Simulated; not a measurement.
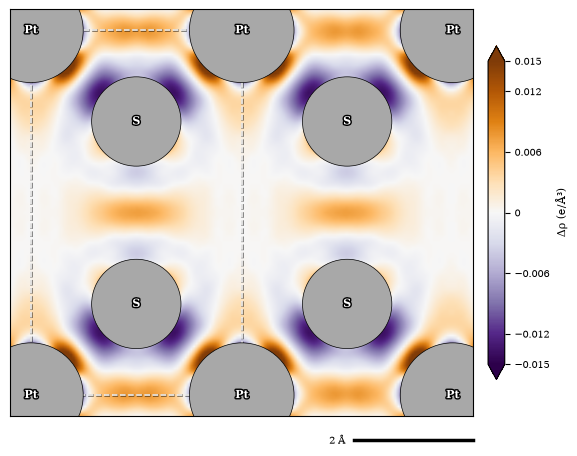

PtS. Difference of the valence pseudo-densities of two functionals at the same geometry, on the (100) plane of the calculation cell: PBE less r2SCAN.

Space group P4₂/mmc; a structure taken from a database or generated by program, which may or may not match a known phase.

Both computed with an electronic-structure code (plane waves, PAW), on the same k-point mesh. Grey discs cover the atomic cores.

```
Pt S
1.0
     3.53158    0.00000    0.00000
     0.00000    3.53158    0.00000
     0.00000    0.00000    6.11225
Pt S
2 2
Direct
  0.50000 0.00000 0.50000
  0.00000 0.50000 0.00000
  0.00000 0.00000 0.75000
  0.00000 0.00000 0.25000
```

**What does the difference map show?**

Against r2SCAN, PBE gives less density around S (−0.004 e/Å³ on average at 0.9 Å from the nucleus).

Wall time of the runs with 4 atoms in the input: PBE cell relaxation, 34 s; r2SCAN single point, 95 s. They ran on one thread of Arm Neoverse V2. Each time covers all that its run computed. The hosts were shared, and the program was a development build.
